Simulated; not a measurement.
## Two runs on Mo5Si3

System: Mo5Si3 (16 atoms in the cell).
Method of the first run: DFT PBE, scalar-relativistic, plane waves, PAW, no spin polarisation.

The structure derives from an entry of the Crystallography Open Database. Text and figures count atoms from 1; the logs count them from 0 in places.

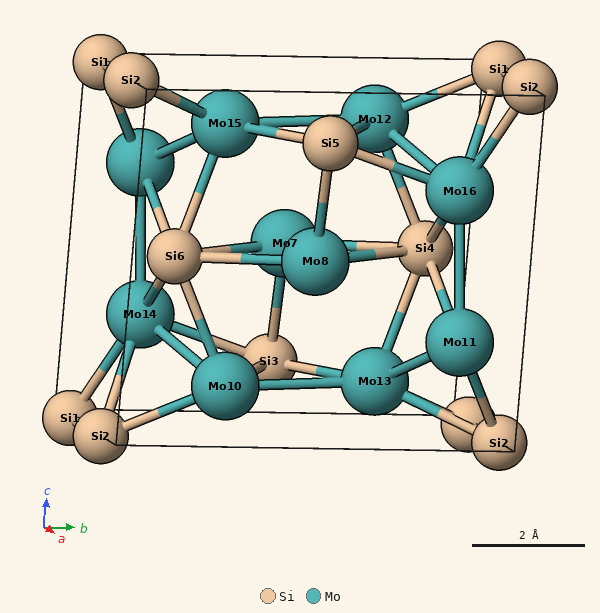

Figure 1. The structure (ball-and-stick view of the cell of the calculation, seen slightly off an axis; atoms are numbered from 1 in the order of the input).

**Input, the first run**
```yaml
crystal:
  lattice:
    - [0.0, 0.0, 4.9]
    - [-4.81, 4.81, 2.45]
    - [-4.81, -4.81, 2.45]
  atoms:
    - { symbol: Si, position: [0.25, 0.0, 0.0] }
    - { symbol: Si, position: [0.75, 0.0, 0.0] }
    - { symbol: Si, position: [0.17, 0.5, 0.16] }
    - { symbol: Si, position: [0.33, 0.84, 0.5] }
    - { symbol: Si, position: [0.83, 0.5, 0.84] }
    - { symbol: Si, position: [0.67, 0.16, 0.5] }
    - { symbol: Mo, position: [0.25, 0.5, 0.5] }
    - { symbol: Mo, position: [0.75, 0.5, 0.5] }
    - { symbol: Mo, position: [0.074, 0.149, 0.703] }
    - { symbol: Mo, position: [0.777, 0.297, 0.149] }
    - { symbol: Mo, position: [0.926, 0.851, 0.297] }
    - { symbol: Mo, position: [0.223, 0.703, 0.851] }
    - { symbol: Mo, position: [0.574, 0.703, 0.149] }
    - { symbol: Mo, position: [0.277, 0.149, 0.297] }
    - { symbol: Mo, position: [0.426, 0.297, 0.851] }
    - { symbol: Mo, position: [0.723, 0.851, 0.703] }
basis:
  ecutwfc: 500
  fft_grid_basis: typed
kpoints:
  mp_grid: { grid: [8, 8, 8] }
hamiltonian:
  xc: pbe
  pseudopotentials: { kind: paw }
scf:
  occupations: { method: gaussian, width: 0.05 }
output:
  forces: true
  stress: true
  eigenvalues: true
  bader: true
  write_density: true
  volumetric_format: npy
  elf: true
```

Command:
```bash
dft run input.yaml --threads 4 --pin off --max-ram 8192MiB --backend cpu --events-out ev --progress --plain --runs-dir out
```

Hardware: 4 threads of Arm Neoverse N1, 98 GiB of memory available, shared host.

**Output, shortened to warnings, some set-up lines, iterations and results (the first run)**
```
Basis set: ecut = 500 eV, 5745 PW (Γ), exchange–correlation on 72×108×108 points (8 copies of the dense FFT grid, shifted against one another)
Symmetry: 16 space group operations
k-points: 59 of 512
Initial density: superposition of atomic densities (neutral atoms: chi_scale 0, normalization atom), corrected by the library's trained network
[...]
SCF iter   1: F=—  HF=-53381.377440 eV  |F-HF|=—  |Δ(HF+E_count)|=         —  Δρ=5.93e-3  dr2=5.23e-2  ethr=1.77e-3  ⟨swp⟩=6.1  Hψ=21263  notcnv=0  defer=11
SCF iter   2: F=—  HF=-53381.374196 eV  |F-HF|=—  |Δ(HF+E_count)|=   3.24e-3  Δρ=3.30e-3  dr2=1.61e-2  ethr=3.19e-5  ⟨swp⟩=1.7  Hψ=7306  notcnv=0  defer=79
SCF iter   3: F=—  HF=-53381.372316 eV  |F-HF|=—  |Δ(HF+E_count)|=   1.88e-3  Δρ=4.64e-4  dr2=3.82e-4  ethr=9.81e-6  ⟨swp⟩=2.0  Hψ=7259  notcnv=0  defer=79
SCF iter   4: F=—  HF=-53381.372282 eV  |F-HF|=—  |Δ(HF+E_count)|=   3.34e-5  Δρ=1.16e-4  dr2=2.75e-5  ethr=2.33e-7  ⟨swp⟩=2.0  Hψ=7710  notcnv=0  defer=79
SCF iter   5: F=—  HF=-53381.371937 eV  |F-HF|=—  |Δ(HF+E_count)|=   3.45e-4  Δρ=2.42e-5  dr2=1.47e-6  ethr=1.68e-8  ⟨swp⟩=2.4  Hψ=7999  notcnv=0  defer=79
SCF iter   6: F=-53381.371937 eV  HF=-53381.371937 eV  |F-HF|=3.61e-8  |Δ(HF+E_count)|=   1.14e-7  Δρ=4.78e-6  dr2=6.61e-8  ethr=6.10e-11  ⟨swp⟩=8.4  Hψ=26066  notcnv=0
SCF 1 converged in 6 iterations: F = -53381.371937 eV  dr2 = 6.61e-8
SCF converged after 6 iterations
Free energy (F): -53381.371937 eV
Harris-Foulkes:  -53381.371937 eV  (|F-HF|=3.61e-8)
Internal energy: -53381.359898 eV  (E = F + TS)
E sigma→0 (E₀):  -53381.365918 eV
Entropy (-TS):   -0.012039 eV (-0.752 meV/atom)
Fermi energy:    18.762021 eV
--- Per-component energies (eV) ---
  E_band       = -587.534489
  E_kinetic    = 4694.107061
  E_local      = -9571.861935  (includes V_loc(G=0)·N_el)
  E_nonlocal   = 1581.376335
  E_hartree    = 3380.273826
  E_xc         = -2184.304034
  E_vxc        = -2595.403021  (∫ρ·V_xc dr)
  E_paw        = -35091.316068  (= ΣΔE_a)
  E_vpaw       = -1456.311938  (= ΣTr[D̂ρ^β])
  E_aug_tail   = 0.000044  (compensation charges beyond the density's cutoff)
  E_ewald      = -16189.635127
  E_smearing   = -0.012039  (= −TS)
  E_closure    = 0.000000  (closes the sum)
  Σ components = -53381.371937   (vs F -53381.371937, Δ=0.00e0)
--- Forces (eV/Å), atoms counted from 1 ---
  atom   1  Si     0.00000000    -0.00000000     0.00000000
  atom   2  Si     0.00000000    -0.00000000     0.00000000
  atom   3  Si    -0.21405177    -0.21405177     0.00000000
  atom   4  Si     0.21405177    -0.21405177     0.00000000
  atom   5  Si     0.21405177     0.21405177     0.00000000
  atom   6  Si    -0.21405177     0.21405177     0.00000000
  atom   7  Mo    -0.00000000     0.00000000     0.00000000
  atom   8  Mo    -0.00000000     0.00000000     0.00000000
  atom   9  Mo     0.25979574     0.24211643     0.00000000
  atom  10  Mo    -0.24211643     0.25979574     0.00000000
  atom  11  Mo    -0.25979574    -0.24211643     0.00000000
  atom  12  Mo     0.24211643    -0.25979574     0.00000000
  atom  13  Mo     0.25979574    -0.24211643     0.00000000
  atom  14  Mo    -0.24211643    -0.25979574     0.00000000
  atom  15  Mo    -0.25979574     0.24211643     0.00000000
  atom  16  Mo     0.24211643     0.25979574     0.00000000
  max |Σ_I F_I| component: 1.11e-16 eV/Å
--- Stress (GPa, compression-positive) ---
        4.376772       0.000000      -0.000000
        0.000000       4.376772       0.000000
        0.000000       0.000000       3.738209
  P = ⅓ Tr σ = 4.1639 GPa (41.639 kbar)
--- Bader charges: 16 sites ---
  site symbol  charge [e]  shift [e]
     0     Si     -0.4438     0.0026
     1     Si     -0.4437     0.0026
     2     Si     -0.4412     0.0021
     3     Si     -0.4411     0.0021
     4     Si     -0.4411     0.0021
     5     Si     -0.4412     0.0021
     6     Mo      0.1964     0.0012
     7     Mo      0.1963     0.0012
     8     Mo      0.2824     0.0014
     9     Mo      0.2824     0.0014
    10     Mo      0.2824     0.0014
    11     Mo      0.2824     0.0014
    12     Mo      0.2824     0.0014
    13     Mo      0.2824     0.0014
[...]
```

The input of the second run differs as follows (lines with − go, lines with + come):
```diff
-  xc: pbe
+  xc: r2scan
-  elf: true
```

Predict how the results change.

The total energies belong to different methods, so their difference says nothing on which is more stable or more accurate. The pressure goes from 4.16 to 0.82 GPa. The functional changes from PBE to r2SCAN. The SCF takes 7 iterations against 6.

**Output, shortened to warnings, some set-up lines, iterations and results (the second run)**
```
Basis set: ecut = 500 eV, 5745 PW (Γ), exchange–correlation on 144×216×216 points (64 copies of the dense FFT grid, shifted against one another)
Symmetry: 16 space group operations
k-points: 59 of 512
Initial density: superposition of atomic densities (neutral atoms: chi_scale 0, normalization atom), corrected by the library's trained network
[...]
SCF iter   1: F=—  HF=-53516.623990 eV  |F-HF|=—  |Δ(HF+E_count)|=         —  Δρ=1.02e-2  dr2=1.56e-1  dr2_τ=2.32e-1  ethr=1.77e-3  ⟨swp⟩=6.1  Hψ=21330  notcnv=0  defer=16
SCF iter   2: F=—  HF=-53516.710486 eV  |F-HF|=—  |Δ(HF+E_count)|=   8.65e-2  Δρ=5.92e-3  dr2=4.77e-2  dr2_τ=2.51e-3  ethr=9.49e-5  ⟨swp⟩=2.0  Hψ=9671  notcnv=0  defer=536
SCF iter   3: F=—  HF=-53516.710088 eV  |F-HF|=—  |Δ(HF+E_count)|=   3.99e-4  Δρ=2.03e-3  dr2=1.91e-2  dr2_τ=2.63e-3  ethr=2.91e-5  ⟨swp⟩=2.3  Hψ=10183  notcnv=0  defer=536
SCF iter   4: F=—  HF=-53516.708980 eV  |F-HF|=—  |Δ(HF+E_count)|=   1.11e-3  Δρ=5.72e-4  dr2=8.82e-4  dr2_τ=1.18e-4  ethr=1.16e-5  ⟨swp⟩=2.0  Hψ=7031  notcnv=0  defer=536
SCF iter   5: F=—  HF=-53516.708960 eV  |F-HF|=—  |Δ(HF+E_count)|=   2.01e-5  Δρ=1.59e-4  dr2=4.76e-5  dr2_τ=1.37e-6  ethr=5.38e-7  ⟨swp⟩=2.0  Hψ=7768  notcnv=0  defer=536
SCF iter   6: F=—  HF=-53516.708601 eV  |F-HF|=—  |Δ(HF+E_count)|=   3.59e-4  Δρ=2.22e-5  dr2=1.43e-6  dr2_τ=8.57e-8  ethr=2.90e-8  ⟨swp⟩=2.0  Hψ=7870  notcnv=0  defer=536
SCF iter   7: F=-53516.708601 eV  HF=-53516.708601 eV  |F-HF|=5.31e-10  |Δ(HF+E_count)|=   2.51e-7  Δρ=4.16e-6  dr2=4.75e-8  dr2_τ=1.55e-9  ethr=6.10e-11  ⟨swp⟩=8.7  Hψ=27330 …
SCF 1 converged in 7 iterations: F = -53516.708601 eV  dr2 = 4.75e-8
SCF converged after 7 iterations
Free energy (F): -53516.708601 eV
Harris-Foulkes:  -53516.708601 eV  (|F-HF|=5.31e-10)
Internal energy: -53516.698305 eV  (E = F + TS)
E sigma→0 (E₀):  -53516.703453 eV
Entropy (-TS):   -0.010296 eV (-0.643 meV/atom)
Fermi energy:    18.762576 eV
--- Per-component energies (eV) ---
  E_band       = -722.087876
  E_kinetic    = 4682.699252
  E_local      = -9542.906112  (includes V_loc(G=0)·N_el)
  E_nonlocal   = 1571.231944
  E_hartree    = 3366.916763
  E_xc         = -2111.069995
  E_vxc        = -2887.873108  (∫ρ·V_xc dr)
  E_paw        = -35291.264439  (= ΣΔE_a)
  E_vpaw       = -1462.623779  (= ΣTr[D̂ρ^β])
  E_aug_tail   = 0.000044  (compensation charges beyond the density's cutoff)
  E_vtau       = 183.552401  (kinetic-family band-sum trace: ∫τ·v_τ [+ j·A + Jᵃ·Aᵃ] dr)
  E_ewald      = -16189.635127
  E_core_change = -2.670635  (= ΣΔE_core)
  E_smearing   = -0.010296  (= −TS)
  E_closure    = 0.000000  (closes the sum)
  Σ components = -53516.708601   (vs F -53516.708601, Δ=0.00e0)
--- Forces (eV/Å), atoms counted from 1 ---
  atom   1  Si     0.00000000    -0.00000000     0.00000000
  atom   2  Si     0.00000000     0.00000000     0.00000000
  atom   3  Si    -0.22907038    -0.22907038     0.00000000
  atom   4  Si     0.22907038    -0.22907038     0.00000000
  atom   5  Si     0.22907038     0.22907038     0.00000000
  atom   6  Si    -0.22907038     0.22907038     0.00000000
  atom   7  Mo    -0.00000000    -0.00000000     0.00000000
  atom   8  Mo    -0.00000000     0.00000000     0.00000000
  atom   9  Mo     0.26296200     0.21920163    -0.00000000
  atom  10  Mo    -0.21920163     0.26296200     0.00000000
  atom  11  Mo    -0.26296200    -0.21920163     0.00000000
  atom  12  Mo     0.21920163    -0.26296200     0.00000000
  atom  13  Mo     0.26296200    -0.21920163     0.00000000
  atom  14  Mo    -0.21920163    -0.26296200     0.00000000
  atom  15  Mo    -0.26296200     0.21920163     0.00000000
  atom  16  Mo     0.21920163     0.26296200    -0.00000000
  max |Σ_I F_I| component: 1.67e-16 eV/Å
--- Stress (GPa, compression-positive) ---
        1.066506       0.000000      -0.000000
        0.000000       1.066506       0.000000
        0.000000       0.000000       0.322737
  P = ⅓ Tr σ = 0.8186 GPa (8.186 kbar)
--- Bader charges: 16 sites ---
  site symbol  charge [e]  shift [e]
     0     Si     -0.5273     0.0022
     1     Si     -0.5273     0.0022
     2     Si     -0.5314     0.0017
     3     Si     -0.5314     0.0017
     4     Si     -0.5314     0.0017
     5     Si     -0.5314     0.0017
     6     Mo      0.2417     0.0009
     7     Mo      0.2417     0.0009
     8     Mo      0.3371     0.0012
     9     Mo      0.3371     0.0012
[...]
```

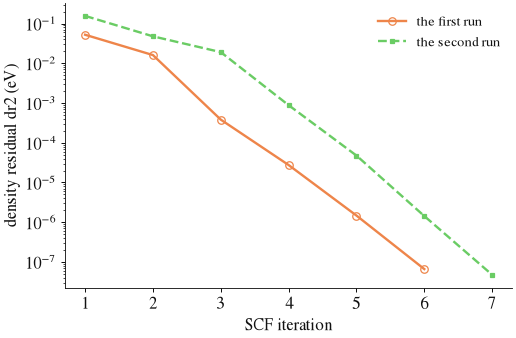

Figure 2. Convergence of the two runs: density residual dr2 against the SCF iteration. The first run takes 6 iterations in all, and the second run takes 7.

**The two runs side by side**

| quantity | the first run | the second run |
| --- | --- | --- |
| outcome | converged | converged |
| free energy per atom (eV) | −3336.3357 | −3344.7943 |
| energy per atom, smearing taken to zero (eV) | −3336.3354 | −3344.7940 |
| gap on the mesh (eV) | 0.00 | 0.00 |
| pressure (GPa) | 4.16 | 0.82 |
| largest force (eV/Å) | 0.355 | 0.342 |
| SCF iterations | 6 | 7 |
| irreducible k-points | 59 | 59 |
| plane waves at Γ | 5745 | 5745 |
| wall time (shared host) | 1.7 min | 2 min |
